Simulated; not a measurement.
Ti5Si3

Input file:

```
crystal:
  lattice:
    - [7.4698270254, 0.0, 0.0]
    - [-3.7349135127, 6.4690599659, 0.0]
    - [0.0, 0.0, 5.1280801035]
  atoms:
    - { symbol: Ti, position: [0.3333333333, 0.6666666667, 0.0] }
    - { symbol: Ti, position: [0.6666666667, 0.3333333333, 0.5] }
    - { symbol: Ti, position: [0.6666666667, 0.3333333333, 0.0] }
    - { symbol: Ti, position: [0.3333333333, 0.6666666667, 0.5] }
    - { symbol: Ti, position: [0.2498098093, 0.0, 0.25] }
    - { symbol: Ti, position: [0.2498098093, 0.2498098093, 0.75] }
    - { symbol: Ti, position: [0.0, 0.2498098093, 0.25] }
    - { symbol: Ti, position: [0.7501901907, 0.0, 0.75] }
    - { symbol: Ti, position: [0.7501901907, 0.7501901907, 0.25] }
    - { symbol: Ti, position: [0.0, 0.7501901907, 0.75] }
    - { symbol: Si, position: [0.6083394047, 0.0, 0.25] }
    - { symbol: Si, position: [0.6083394047, 0.6083394047, 0.75] }
    - { symbol: Si, position: [0.0, 0.6083394047, 0.25] }
    - { symbol: Si, position: [0.3916605953, 0.0, 0.75] }
    - { symbol: Si, position: [0.3916605953, 0.3916605953, 0.25] }
    - { symbol: Si, position: [0.0, 0.3916605953, 0.75] }
basis:
  ecutwfc: 420
kpoints:
  mp_grid: { grid: [6, 6, 8] }
hamiltonian:
  xc: pbe
scf:
  occupations: { method: gaussian, width: 0.1 }
output:
  forces: true
  stress: true
  eigenvalues: true
  write_density: true
  write_potential: true
  elf: true
  volumetric_format: npy
relax:
  adjacent_minimum: "off"
  f_tol: 0.01
  max_steps: 80
  cell: { stress_tol: 0.05 }
```

Command:

```sh
dft run input.yaml --threads 1 --pin off --max-ram 2560MiB --backend cpu --events-out ev --progress --plain --runs-dir out
```

Below, planes, directions and counts refer to the conventional cell (a = 7.47 Å, b = 7.47 Å, c = 5.13 Å, α = 90.00°, β = 90.00°, γ = 120.00°).

The fields are those of the relaxed geometry.

Space group P6₃/mcm; started from the database_193 prototype, which need not be the ambient phase; computed without spin polarisation.

Computed with DFT PBE, scalar-relativistic, plane waves, PAW.

Question: What can the converged valence pseudo-density and electron localisation function tell about the bonding?

Answer: Ti–Si (2.57 Å): the density is about 0.3 e/Å³ at the midpoint; the ELF peaks at about 0.70 in the valence shell of Si, 0.9 Å from its nucleus, and is about 0.35 at the midpoint.

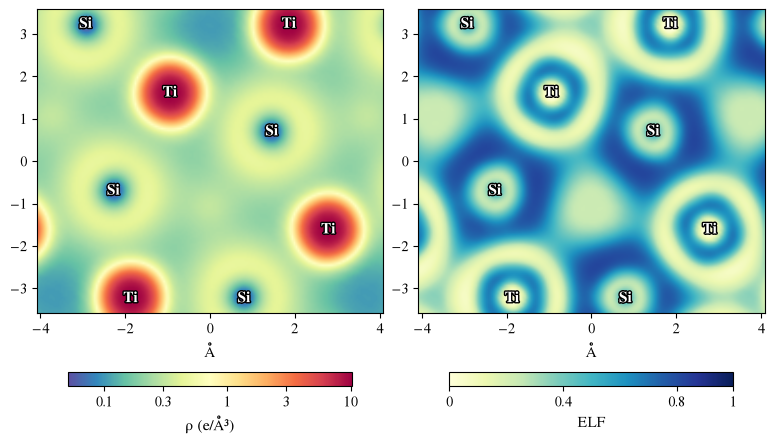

Computed valence pseudo-density and electron localisation function on the (001) plane of the conventional cell, in this order. 

Core electrons are frozen (PAW), and the valence fields are smoothed inside the atomic spheres.

Run time: the PBE cell relaxation behind this (16 atoms in its input) needed 5.8 min of wall time on one thread of Arm Neoverse V1, with a peak memory of 0.85 GiB. The host was shared, and the program was a development build.
